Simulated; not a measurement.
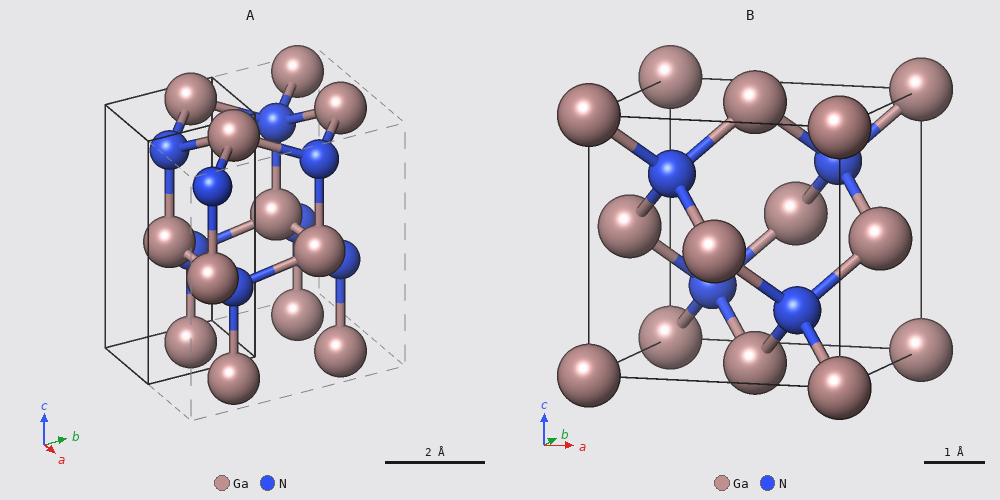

Two structures of GaN, each relaxed (cell and atoms) at zero pressure; conventional cells in solid outline, small ones repeated, each panel with its own scale. Alike in all runs: unnamed code; functional RPBE; dispersion D3(BJ); potentials built-in PAW; cutoff 420 eV; occupations fermi-dirac, width 0.05 eV; no spin polarisation; no spin-orbit coupling.

Name the structure in each panel.

Answer. A: wurtzite, P6₃mc; B: zinc blende type, F-43m.

Which of these is lowest in energy, and how far above it do the others lie?

Answer. A, then B (+8 meV/atom), static energies at zero smearing.

Collect the results in a table.

Answer.
| panel | space group | E − E(lowest) (meV/atom) | volume (Å³/atom) | gap (eV) |
| --- | --- | --- | --- | --- |
| A | P6₃mc | 0 | 10.8 | 2.30 |
| B | F-43m | 8 | 10.8 | 2.10 |

The starts are database entries or structure types tried for this composition, and the most stable form need not be among them. Approximate functionals can misorder forms that lie within a few tens of meV/atom, as they do the rutile and anatase forms of TiO₂. Gaps are the least found among the computed k-points; where the band edges lie elsewhere, the true gap is smaller, at times by an eV.

Caveat: the plane-wave basis is chosen anew once the cell has moved, so the energies of steps on either side of that aren't comparable; semilocal functionals give gaps below the measured ones.

Run times: of two timed runs behind this (RPBE+D3(BJ) cell relaxation; inputs of 2 to 4 atoms), the shorter took 11 s of wall time and the longer 20 s, on 2 threads of Arm Neoverse V2 or Intel Xeon at 2.5 GHz (Skylake/Cascade Lake). Launch command of the longer: `dft run input.yaml --threads 2 --pin off --max-ram 5632MiB --backend cpu --events-out ev --progress --plain --runs-dir out`. The hosts were shared, and the program was a development build.
